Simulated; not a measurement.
## Run report: SnS2, geometry relaxation (part 3 of 3)

SnS2 (P-3m1, 3 atoms in the cell); DFT HSE06, scalar-relativistic, plane waves, PAW, no spin polarisation; cutoff 420 eV, 6×6×4 k-mesh, Gaussian smearing of 0.02 eV. The structure derives from an entry of the Crystallography Open Database.

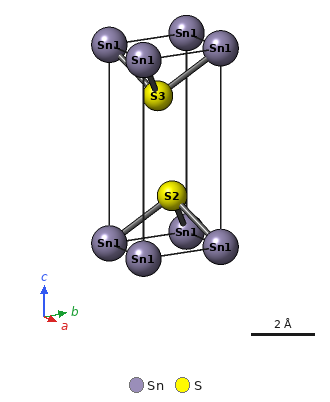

Fig. 1: The geometry at step 5 of the log (ball-and-stick view of the cell of the calculation, seen slightly off an axis; atoms are numbered from 1 in the order of the input).

**The input**
```yaml
crystal:
  lattice:
    - [3.622108315, 0.0, 0.0]
    - [-1.8110541575, 3.1368378161, 0.0]
    - [0.0, 0.0, 6.5533553983]
  atoms:
    - { symbol: Sn, position: [0.0, 0.0, 0.0] }
    - { symbol: S, position: [0.3333333333, 0.6666666667, 0.2188893698] }
    - { symbol: S, position: [0.6666666667, 0.3333333333, 0.7811106302] }
basis:
  ecutwfc: 420
kpoints:
  mp_grid: { grid: [6, 6, 4] }
hamiltonian:
  xc: hse06
scf:
  occupations: { method: gaussian, width: 0.02 }
output:
  forces: true
  stress: true
  eigenvalues: true
relax:
  adjacent_minimum: "off"
  f_tol: 0.01
  max_steps: 30
  cell: { stress_tol: 0.1, fix: [volume] }
```

Launched with:
```bash
dft run input.yaml --threads 4 --pin off --max-ram 10240MiB --backend cpu --events-out ev --progress --plain --runs-dir out
```

**Results in brief**

```csv
quantity,value
outcome,converged
space group (tolerance 0.01 Å),P-3m1 (164)
electrons treated,26
free energy,−7834.6977 eV
Fermi energy,5.819 eV
gap on the k-point mesh,2.49 eV
pressure,0.31 GPa
final volume,74.46 Å³
largest force (length of the vector) at the end,0.001 eV/Å
final cell,"a = 3.657 Å, b = 3.657 Å, c = 6.428 Å, α = 90.00°, β = 90.00°, γ = 120.00°"
hardware,"4 threads of Arm Neoverse V2, 128 GiB of memory available, shared host"
wall time,80 s (CPU time 4.9 min)
peak memory,1.8 GiB
```
